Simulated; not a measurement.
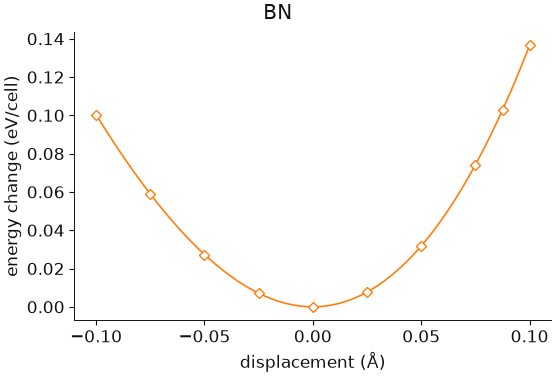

The figure shows the energy change against displacement for BN, space group F-43m (No. 216).

Cell as given: a = 2.564 Å, b = 2.564 Å, c = 2.564 Å, α = 60.00°, β = 60.00°, γ = 60.00°; 2 atoms.

How it was computed, with an electronic-structure code: all atoms of one element of a crystal moved along a line, all else fixed, by plane-wave density functional theory with PAW datasets, free energies less that of the undisturbed cell; scalar-relativistic. Level: r2SCAN, no spin polarisation.

- wave cutoff: 500 eV
- k mesh: 12×12×12
- occupations: Gaussian
- smearing width: 0.05 eV
- k shift: (0, 0, 0) (mesh steps)
- start: as given
- moved element: N
- direction: (0.5774, −0.5774, −0.5774) (Cartesian unit vector)

Give the values behind the plot as a table.

```tsv
displacement (Å)	energy change (eV/cell)
-0.1000	0.1003
-0.0750	0.0589
-0.0500	0.0273
-0.0250	0.0071
0.0000	0.0000
0.0250	0.0077
0.0500	0.0318
0.0750	0.0742
0.0875	0.1028
0.1000	0.1366
```

Limits of the calculation: reference crystal is not relaxed.

Run times: 10 of the runs behind this (r2SCAN single point; inputs of 2 atoms) needed 1.3 to 7.2 s of wall time each (median 1.4 s), on one thread of AMD EPYC (Zen 3) or AMD EPYC 9R45 (Zen 5). The hosts were shared with other jobs. The program was a development build.
